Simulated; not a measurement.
**Energy of WSe2 along a shift of atoms along one path**

System: WSe2 (9 atoms in the cell).
Method: DFT r2SCAN, scalar-relativistic, plane waves, PAW, no spin polarisation.

The 5 runs differ only in the geometry, by a shift of atoms along one path in a fixed cell. The shift s is measured from run 3: Se8 moves along the Cartesian direction (−0.71, −0.71, 0.00), and W2, W3, Se5, Se6 and Se9 with it in fixed proportion. The structure derives from a Materials Project entry.

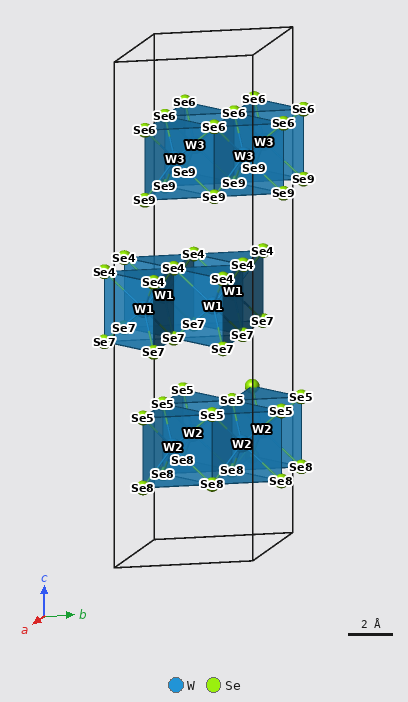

Figure 1. The structure of run 3 (polyhedral view of the 2 × 2 repeat of the cell, with the vacuum cut short, seen slightly off an axis; polyhedra are completed across the faces of the cell; atoms are numbered from 1 in the order of the input). An atom can appear more than once, as a periodic image.

**Input of run 3**
```yaml
crystal:
  lattice:
    - [3.3144241466, 0.0, 0.0]
    - [-1.6572120733, 2.8703755099, 0.0]
    - [0.0, 0.0, 29.8000909728]
  atoms:
    - { symbol: W, position: [0.6666666667, 0.3333333333, 0.0] }
    - { symbol: W, position: [0.2997593146, 0.6420887791, 0.7699395294] }
    - { symbol: W, position: [0.3669073521, 0.6912445542, 0.2300604706] }
    - { symbol: Se, position: [0.3335264937, 0.6668080699, 0.0557735259] }
    - { symbol: Se, position: [0.633208122, 0.3088399787, 0.8257181867] }
    - { symbol: Se, position: [0.7003182158, 0.3579679771, 0.2857987534] }
    - { symbol: Se, position: [0.333140173, 0.6665252635, 0.9442264741] }
    - { symbol: Se, position: [0.6330151175, 0.3086986896, 0.7142012466] }
    - { symbol: Se, position: [0.7001252113, 0.357826688, 0.1742818133] }
basis:
  ecutwfc: 500
kpoints:
  mp_grid: { grid: [12, 12, 1] }
hamiltonian:
  xc: r2scan
scf:
  occupations: { method: gaussian, width: 0.05 }
output:
  forces: true
  stress: true
  eigenvalues: true
```

Command:
```bash
dft run input.yaml --threads 2 --pin off --max-ram 5120MiB --backend cpu --events-out ev --progress --plain --runs-dir out
```

Run 4 differs from it as follows:
```diff
-    - { symbol: W, position: [0.2997593146, 0.6420887791, 0.7699395294] }
-    - { symbol: W, position: [0.3669073521, 0.6912445542, 0.2300604706] }
-    - { symbol: Se, position: [0.3335264937, 0.6668080699, 0.0557735259] }
-    - { symbol: Se, position: [0.633208122, 0.3088399787, 0.8257181867] }
-    - { symbol: Se, position: [0.7003182158, 0.3579679771, 0.2857987534] }
-    - { symbol: Se, position: [0.333140173, 0.6665252635, 0.9442264741] }
-    - { symbol: Se, position: [0.6330151175, 0.3086986896, 0.7142012466] }
-    - { symbol: Se, position: [0.7001252113, 0.357826688, 0.1742818133] }
+    - { symbol: W, position: [0.232611277, 0.592933004, 0.7699395294] }
+    - { symbol: W, position: [0.4340553896, 0.7404003293, 0.2300604706] }
+    - { symbol: Se, position: [0.3339128144, 0.6670908762, 0.0557735259] }
+    - { symbol: Se, position: [0.5662910328, 0.2598532695, 0.8257181867] }
+    - { symbol: Se, position: [0.7676213142, 0.4072372646, 0.2857987534] }
+    - { symbol: Se, position: [0.3327538523, 0.6662424571, 0.9442264741] }
+    - { symbol: Se, position: [0.5657120191, 0.2594294021, 0.7142012466] }
+    - { symbol: Se, position: [0.7670423006, 0.4068133972, 0.1742818133] }
```

**Results, with one run withheld**

```tsv
run	shift s of Se8 (Å)	free energy per atom, from the lowest run given (meV)	pressure (GPa)	gap on the mesh (eV)	force along the path (eV/Å)
1	−0.5000	1.09	0.03	1.51	0.050
2	−0.3000	0.22	0.01	1.51	0.027
3	0.0000	0.00	0.01	1.51	−0.014
4	0.2000	?	?	?	?
5	0.2500	0.82	0.02	1.51	−0.045
```

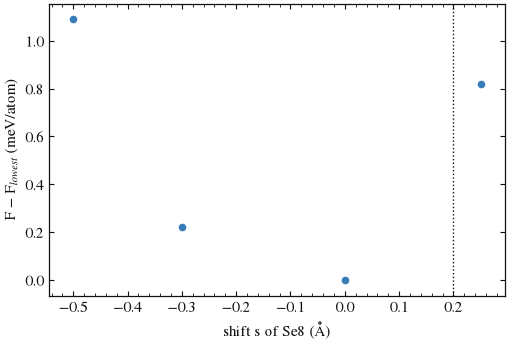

Figure 2. Free energy per atom of the runs given; the dotted line marks run 4.

Fit the runs given and predict run 4.

A quadratic polynomial in the coordinate, fitted to the 4 runs given, misses them by under 0.01 meV per atom. With x = s + 0.1375, it reads F = −0.061576 − 0.54311 x + 7.2698 x² (meV per atom). At run 4 it gives 0.58 meV per atom, and the run itself gives 0.59. The slope of the fit gives a force −dF/ds of −0.039 eV/Å along the path (summed over the atoms that move), and the printed forces give −0.039 eV/Å. The fit has its minimum at s = −0.1001 Å.

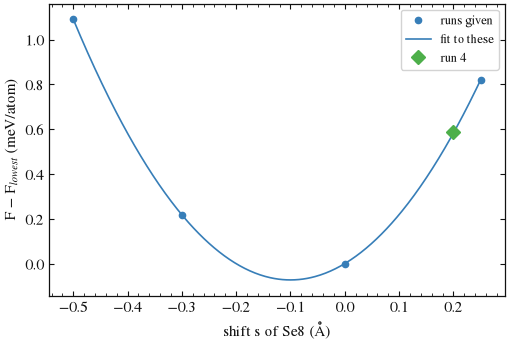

Figure 3. The fit and the withheld run.

**Output, shortened to warnings, some set-up lines, iterations and results (run 4)**
```
Basis set: ecut = 500 eV, 7129 PW (Γ), exchange–correlation on 100×100×900 points (64 copies of the dense FFT grid, shifted against one another)
Symmetry: 1 space group operations
k-points: 74 of 144 (time reversal used)
Initial density: superposition of atomic densities (neutral atoms: chi_scale 0, normalization atom), corrected by the library's trained network
[...]
SCF iter   1: F=—  HF=-64065.931584 eV  |F-HF|=—  |Δ(HF+E_count)|=         —  Δρ=4.57e-3  dr2=6.57e-2  dr2_τ=1.31e-1  ethr=1.77e-3  ⟨swp⟩=7.9  Hψ=23858  notcnv=0  defer=11
SCF iter   2: F=—  HF=-64066.104745 eV  |F-HF|=—  |Δ(HF+E_count)|=   1.73e-1  Δρ=2.98e-3  dr2=1.57e-2  dr2_τ=1.67e-3  ethr=4.76e-5  ⟨swp⟩=3.4  Hψ=14585  notcnv=0  defer=421
SCF iter   3: F=—  HF=-64066.114708 eV  |F-HF|=—  |Δ(HF+E_count)|=   9.96e-3  Δρ=1.64e-3  dr2=5.20e-3  dr2_τ=3.22e-4  ethr=1.14e-5  ⟨swp⟩=2.0  Hψ=7578  notcnv=0  defer=273
SCF iter   4: F=—  HF=-64066.119334 eV  |F-HF|=—  |Δ(HF+E_count)|=   4.63e-3  Δρ=4.02e-4  dr2=1.08e-3  dr2_τ=5.12e-5  ethr=3.77e-6  ⟨swp⟩=2.2  Hψ=8696  notcnv=0  defer=273
SCF iter   5: F=—  HF=-64066.119418 eV  |F-HF|=—  |Δ(HF+E_count)|=   8.41e-5  Δρ=1.30e-4  dr2=1.00e-4  dr2_τ=6.78e-6  ethr=7.84e-7  ⟨swp⟩=2.2  Hψ=10222  notcnv=0  defer=273
SCF iter   6: F=—  HF=-64066.119443 eV  |F-HF|=—  |Δ(HF+E_count)|=   2.50e-5  Δρ=5.16e-5  dr2=6.70e-6  dr2_τ=1.01e-6  ethr=7.25e-8  ⟨swp⟩=2.6  Hψ=7385  notcnv=0  defer=273
SCF iter   7: F=—  HF=-64066.119439 eV  |F-HF|=—  |Δ(HF+E_count)|=   4.29e-6  Δρ=1.89e-5  dr2=1.73e-6  dr2_τ=4.79e-8  ethr=4.85e-9  ⟨swp⟩=3.5  Hψ=12891  notcnv=0  defer=273
SCF iter   8: F=—  HF=-64066.119441 eV  |F-HF|=—  |Δ(HF+E_count)|=   2.34e-6  Δρ=4.70e-6  dr2=1.56e-7  dr2_τ=2.69e-9  ethr=1.25e-9  ⟨swp⟩=2.2  Hψ=7778  notcnv=0  defer=273
SCF iter   9: F=-64066.119442 eV  HF=-64066.119442 eV  |F-HF|=3.44e-8  |Δ(HF+E_count)|=   3.21e-7  Δρ=2.74e-6  dr2=5.51e-8  dr2_τ=3.57e-9  ethr=7.25e-11  ⟨swp⟩=12.2  Hψ=25576 …
SCF 1 converged in 9 iterations: F = -64066.119442 eV  dr2 = 5.51e-8
SCF converged after 9 iterations
Free energy (F): -64066.119442 eV
Harris-Foulkes:  -64066.119442 eV  (|F-HF|=3.44e-8)
Internal energy: -64066.119442 eV  (E = F + TS)
E sigma→0 (E₀):  -64066.119442 eV
Fermi energy:    6.991984 eV
--- Per-component energies (eV) ---
  E_band       = -3524.186466
  E_kinetic    = 2069.303645
  E_local      = -115573.686248  (includes V_loc(G=0)·N_el)
  E_nonlocal   = -3564.820899
  E_hartree    = 57025.792556
  E_xc         = -1338.657025
  E_vxc        = -1416.807573  (∫ρ·V_xc dr)
  E_paw        = -37331.245177  (= ΣΔE_a)
  E_vpaw       = 838.655597  (= ΣTr[D̂ρ^β])
  E_aug_tail   = -0.001452  (compensation charges beyond the density's cutoff)
  E_vtau       = 71.607562  (kinetic-family band-sum trace: ∫τ·v_τ [+ j·A + Jᵃ·Aᵃ] dr)
  E_ewald      = 34659.547625
  E_core_change = -12.352468  (= ΣΔE_core)
  E_smearing   = -0.000000  (= −TS)
  E_closure    = -0.000000  (closes the sum)
  Σ components = -64066.119442   (vs F -64066.119442, Δ=0.00e0)
--- Forces (eV/Å), atoms counted from 1 ---
  atom   1  W      0.00157757    -0.00000818    -0.00036176
  atom   2  W      0.00670842     0.00751367    -0.00093546
  atom   3  W     -0.00831105    -0.00750353     0.00129204
  atom   4  Se     0.00274676    -0.00047755    -0.01058351
  atom   5  Se    -0.00022794     0.00295640    -0.01002906
  atom   6  Se    -0.00339599    -0.00337824    -0.00360559
  atom   7  Se     0.00363719     0.00042165     0.00929503
  atom   8  Se     0.00336124     0.00337959     0.00361300
  atom   9  Se    -0.00609449    -0.00290226     0.01132106
  max |Σ_I F_I| component: 5.74e-6 eV/Å
--- Stress (GPa, compression-positive) ---
        0.020952      -0.003755      -0.108771
       -0.003755       0.020860      -0.108745
       -0.108771      -0.108745       0.017983
  P = ⅓ Tr σ = 0.0199 GPa (0.199 kbar)
```

Notes: Spin–orbit coupling is left out, which matters for W.

Time and hardware: 5 timed runs behind this (r2SCAN single point; inputs of 9 atoms) took 78 s to 1.8 min of wall time each (median 90 s), on 2 threads of virtual AMD Turin (Zen 5). The hosts were shared, and the program was a development build.
